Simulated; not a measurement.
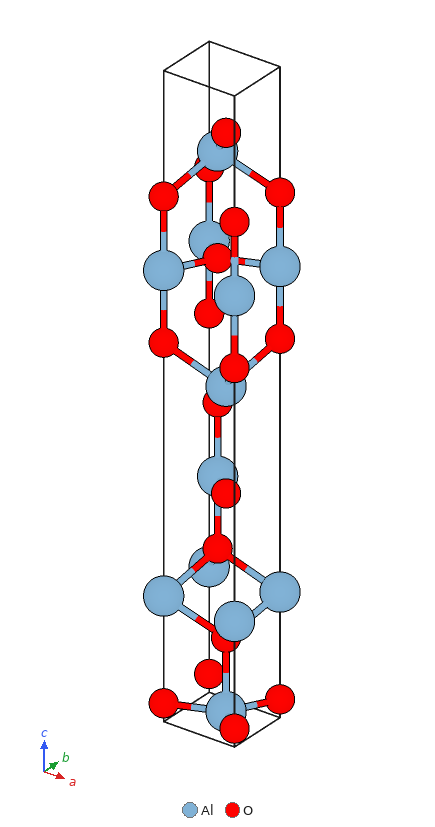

This ball-and-stick model is shown slightly off an axis. The conventional unit cell is drawn as a box. Cell: a = 3.03 Å, b = 3.03 Å, c = 17.51 Å, α = 90.00°, β = 90.00°, γ = 120.00°.

Origin of the cell: a structure listed in the Materials Project. Earlier steps of the study may have refined or changed the cell and positions. It went into a calculation with the program.

Give a description of the structure.

Answer. Formula: Al$_{2}$O$_{3}$. Its lattice is rhombohedral (trigonal R), its space group R3m (No. 160). With Z = 3, the cell contains 6 Al, 9 O. Al takes two kinds of site: 3a with six O in a distorted octahedral arrangement at about 2.0 Å; 3a with five O in a distorted trigonal bipyramidal arrangement at about 1.8 to 2.0 Å. O takes three kinds of site: 3a with three Al in a trigonal planar arrangement at about 1.8 Å; 3a with four Al in a distorted tetrahedral arrangement at about 1.9 to 2.0 Å; 3a with four Al in a distorted tetrahedral arrangement at about 2.0 Å. The bonds build a three-dimensional framework.

Computational set-up: DFT r2SCAN, scalar-relativistic, plane waves, PAW, 500 eV cutoff, k-points about 0.20 Å⁻¹ apart, Gaussian smearing of 0.02 eV, no spin polarisation.

What does the calculation say: metal or gapped?

Answer. An insulator at this level, with a gap of 4.78 eV, direct.

How are the electrons shared out in a Bader analysis?

Answer. Al +2.58 e; O -1.72 e.

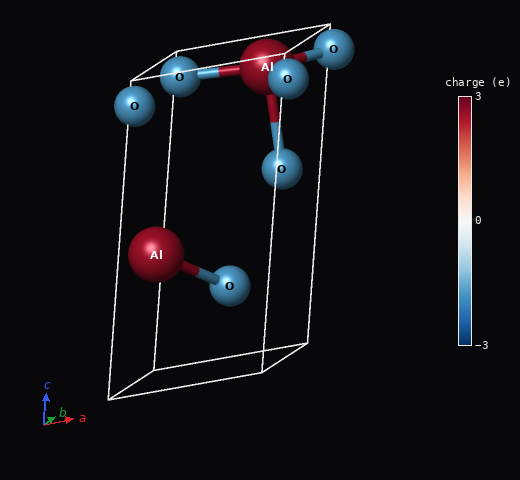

The atoms coloured by those charges. The run's cell of 5 atoms is drawn in a reduced setting, so axes and origin can differ from the first picture.

Is the structure in equilibrium?

Answer. No. The largest force is 0.06 eV/Å, on O. The pressure is -6.9 GPa, so the cell would contract.

Run time: the r2SCAN single point behind this (5 atoms in its input) needed 4.8 min of wall time on one thread of Intel Xeon at 2.5 GHz (Skylake/Cascade Lake), with a peak memory of 0.78 GiB. Command: `dft run input.yaml --threads 1 --pin off --max-ram 2560MiB --backend cpu --events-out ev --progress --plain --runs-dir out`. The host was shared, and the program was a development build.
